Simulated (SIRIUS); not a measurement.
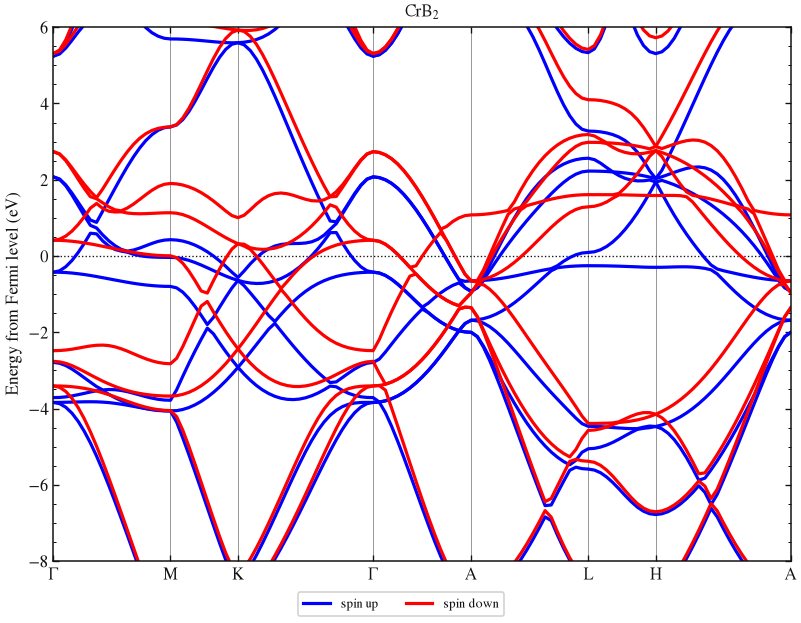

Band structure. Energies are counted from the Fermi level. The path runs straight from each named point to the next.

What lattice type does the k path imply?

A hexagonal (primitive) lattice: the path Γ–M–K–Γ–A–L–H–A runs through the special points of its Brillouin zone.

Calculation on AlB2-type CrB$_{2}$, space group P6/mmm, 3 atoms in the cell.

Method: PBE, all-electron FP-LAPW (Koelling-Harmon valence), collinear spin, ferromagnetic start, no spin-orbit coupling, 10×10×9 k mesh (SIRIUS 7.12.0).

Does this material conduct, going by its bands?

A metal: 3 spin-up and 3 spin-down bands cross the Fermi level along this path.

The run ends ferromagnetic, with 1.22 μB a cell. The magnetic state is the one that this start led to; another may lie lower.

Run time: the PBE band structure behind this (3 atoms in its input) took 3.6 min on one thread of Arm Neoverse V1. The host was shared, so the time is rough.
